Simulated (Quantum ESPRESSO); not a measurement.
# W: 7 runs along one coordinate

System: W (Fm-3m, 1 atom in the cell).
Method: Kohn-Sham DFT of a periodic cell, PBE, SSSP 1.3 efficiency PBE, no spin polarisation (Quantum ESPRESSO 7.5).

The 7 runs differ only in the geometry, by an even scaling of the cell at fixed fractional positions. The structure derives from an entry of the Crystallography Open Database.

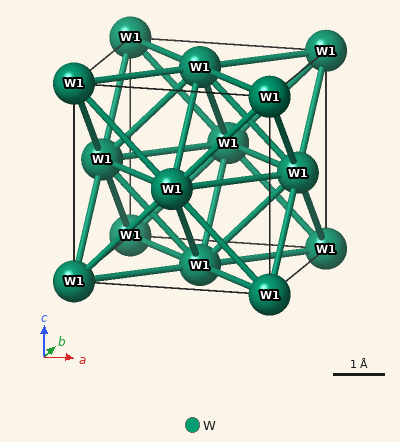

Figure 1. The structure of run 4 (ball-and-stick view of the cell 4 times as large as that of the calculation, set on its symmetry axes, seen slightly off an axis; atoms are numbered from 1 in the order of the input).

### Input file of run 4
```
&CONTROL
  calculation = 'scf'
  prefix = 'pwscf'
  outdir = './tmp'
  pseudo_dir = './pseudo'
  tprnfor = .true.
  tstress = .true.
  disk_io = 'low'
/
&SYSTEM
  ibrav = 0
  nat = 1
  ntyp = 1
  ecutwfc = 55
  ecutrho = 440
  nbnd = 13
  occupations = 'smearing'
  smearing = 'fd'
  degauss = 0.00367493
/
&ELECTRONS
  conv_thr = 2d-10
  electron_maxstep = 120
  mixing_beta = 0.5
/
ATOMIC_SPECIES
W    183.8400 W_pbe_v1.2.uspp.F.UPF
CELL_PARAMETERS angstrom
   0.0000000000    2.0300000000    2.0300000000
   2.0300000000    0.0000000000    2.0300000000
   2.0300000000    2.0300000000    0.0000000000
ATOMIC_POSITIONS crystal
W      0.0000000000    0.0000000000    0.0000000000
K_POINTS automatic
11 11 11 0 0 0
```

### File pp_density.in of run 4
```
&INPUTPP
  prefix = 'pwscf'
  outdir = './tmp'
  filplot = 'density.dat'
  plot_num = 0
/
&PLOT
  nfile = 1
  filepp(1) = 'density.dat'
  iflag = 3
  output_format = 6
  fileout = 'density.cube'
/
```

### File pp_potential.in of run 4
```
&INPUTPP
  prefix = 'pwscf'
  outdir = './tmp'
  filplot = 'potential.dat'
  plot_num = 11
/
&PLOT
  nfile = 1
  filepp(1) = 'potential.dat'
  iflag = 3
  output_format = 6
  fileout = 'potential.cube'
/
```

Command:
```bash
OMP_NUM_THREADS=1 pw.x -in pw.in > pw.out
OMP_NUM_THREADS=1 pp.x -in pp_density.in > pp_density.out
OMP_NUM_THREADS=1 pp.x -in pp_potential.in > pp_potential.out
```

Run 6 has the same physical settings and fractional positions; its lattice vectors (Å) are:
```
   0.000000    2.056714    2.056714
   2.056714    0.000000    2.056714
   2.056714    2.056714    0.000000
```

### Results, with one run withheld

```tsv
run	volume per atom (Å³)	free energy per atom, from the lowest run given (meV)	pressure (GPa)
1	15.727	31.90	14.62
2	16.062	8.84	7.45
3	16.396	0.00	1.01
4	16.731	3.89	−4.76
5	17.065	19.17	−9.91
6	17.400	?	?
7	17.735	79.15	−18.60
```

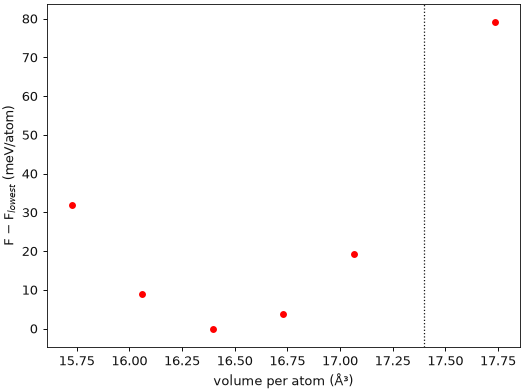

Figure 2. Free energy per atom of the runs given; the dotted line marks run 6.

Estimate the energy of run 6 from the others.

A cubic polynomial in V^(−2/3) (the Birch–Murnaghan form), fitted to the 6 runs given, misses them by at most 0.02 meV per atom. With x = V^(−2/3) − 0.15369 Å⁻², it reads F = 0.9128 − 2494.4 x + 1.4123e+06 x² + 2.4839e+06 x³ (meV per atom). At run 6 it gives 44.60 meV per atom, and the run itself gives 44.62. The slope of the fit gives a pressure −dF/dV of −14.43 GPa there, and the run prints −14.50 GPa. The two needn't agree exactly: the fit is approximate, and the printed stress carries an error of its own. The fit has its minimum at 16.455 Å³ per atom, where V d²F/dV² gives 293 GPa: the bulk modulus at this level, since symmetry fixes the shape and the positions.

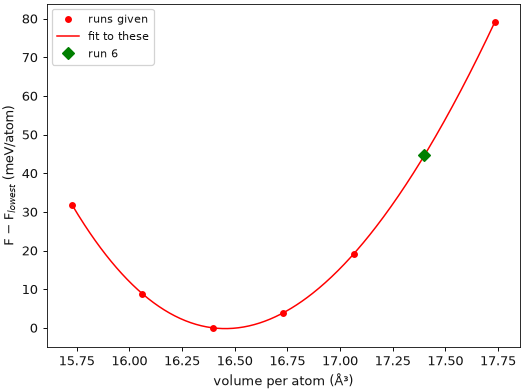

Figure 3. The fit and the withheld run.

### Some lines of the output (run 6)
```
[...]
     unit-cell volume          =     117.4216 (a.u.)^3
     number of k points=    56  Fermi-Dirac smearing, width (Ry)=  0.0037
     total energy              =    -159.09747507 Ry
     total energy              =    -159.10488062 Ry
     total energy              =    -159.10510712 Ry
     total energy              =    -159.10511866 Ry
     total energy              =    -159.10511976 Ry
     total energy              =    -159.10511977 Ry
     the Fermi energy is    19.9716 ev
!    total energy              =    -159.10511977 Ry
     The total energy is F=E-TS. E is the sum of the following terms:
     Computing stress (Cartesian axis) and pressure
          total   stress  (Ry/bohr**3)                   (kbar)     P=     -145.04
```

Notes on the run: negative rho. Spin–orbit coupling is left out, which matters for W.

Time and hardware: 7 timed runs behind this (PBE single point) needed 11 to 15 s of wall time each (median 11 s), on one thread of Arm Neoverse V1. The hosts were shared with other jobs, which can slow a run.
